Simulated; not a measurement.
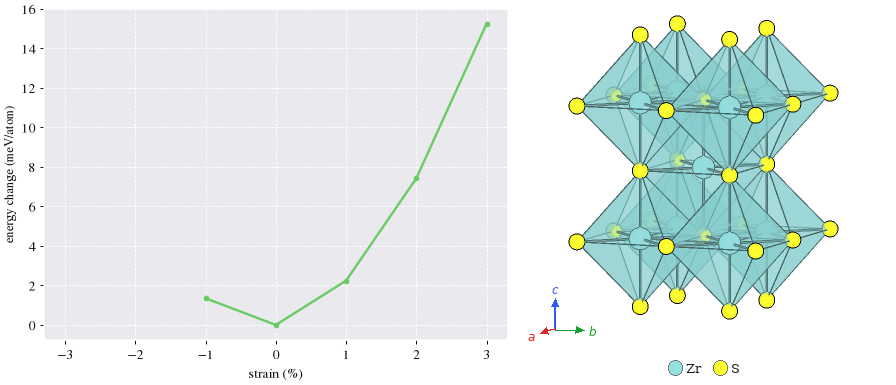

The picture above shows the energy change against strain for ZrS, space group Fm-3m (No. 225). The cell is drawn beside the plot.

Cell as given: a = 3.653 Å, b = 3.653 Å, c = 5.166 Å, α = 90.00°, β = 90.00°, γ = 90.00°; 4 atoms.

Method: energy, stress and cell of a relaxed crystal along a series of strains, atoms and what the cell freedom names relaxed within the symmetry; plane waves with PAW datasets, Γ-centred k mesh; energies extrapolated to zero smearing. Level: PBEsol, no spin polarisation.

| setting | value |
| --- | --- |
| wave cutoff | 420 eV |
| k mesh | 14×14×10 |
| occupations | Gaussian |
| smearing width | 0.1 eV |
| strain kind | stretch along c with a and b held |
| cell freedom | cell held, only c stretched |

The points at strain −3 % and −2 % are left out of the plot. What values does the calculation give there?

| strain (%) | energy change (meV/atom) |
| --- | --- |
| −3 | 18.32 |
| −2 | 7.22 |

Keep in mind: given cell holds a small stress on this mesh.

Time and hardware: 7 timed runs behind this (PBEsol single point; inputs of 4 atoms) took 18 to 25 s of wall time each (median 19 s), on one thread of Arm Neoverse V1 or Arm Neoverse V2. The hosts were shared, so the times are rough. The program was a development build.
